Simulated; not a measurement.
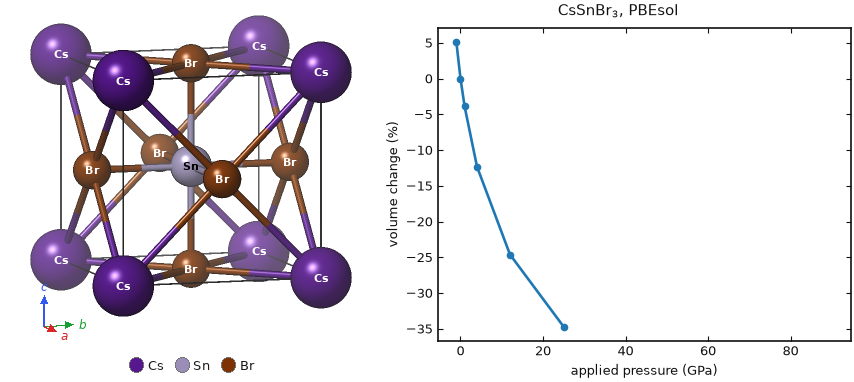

Plotted: volume change against applied pressure for CsSnBr₃, space group Pm-3m (No. 221). The conventional cell is drawn beside the plot.

Cell as given: a = 5.763 Å, b = 5.763 Å, c = 5.763 Å, α = 90.00°, β = 90.00°, γ = 90.00°; 5 atoms.

How it was computed, with an electronic-structure code: volume, enthalpy and cell of a crystal along a series of hydrostatic pressures at zero temperature, keeping its symmetry; changes are against the given cell; the k mesh follows the cell and the gap; plane waves with PAW datasets, Γ-centred k mesh. Level: PBEsol, no spin polarisation.

```json
{"setting": "wave cutoff", "value": "420 eV"}
{"setting": "occupations", "value": "Gaussian"}
{"setting": "k mesh at zero pressure", "value": "6×6×6"}
{"setting": "smearing width at zero pressure", "value": "0.02 eV"}
```

The points at applied pressure 50 GPa and 90 GPa are left out of the plot. What values does the calculation give there?

```
applied pressure (GPa)  volume change (%)
                    50             -44.29
                    90             -52.43
```

Caveats: a crossing between the sampled k points may be missed; the gap is small or closes, and spin-orbit coupling could change it; far from the equilibrium volume; narrow smearing for a metal.

Cost: 8 timed runs behind this (inputs of 5 atoms) took 23 to 68 s of wall time each (median 49 s), on one thread of Intel Xeon Platinum 8259CL (Skylake/Cascade Lake) or Intel Xeon Platinum 8488C (Sapphire Rapids). Among them: PBEsol cell relaxation, 34 s. The hosts were shared with other jobs. The program was a development build.
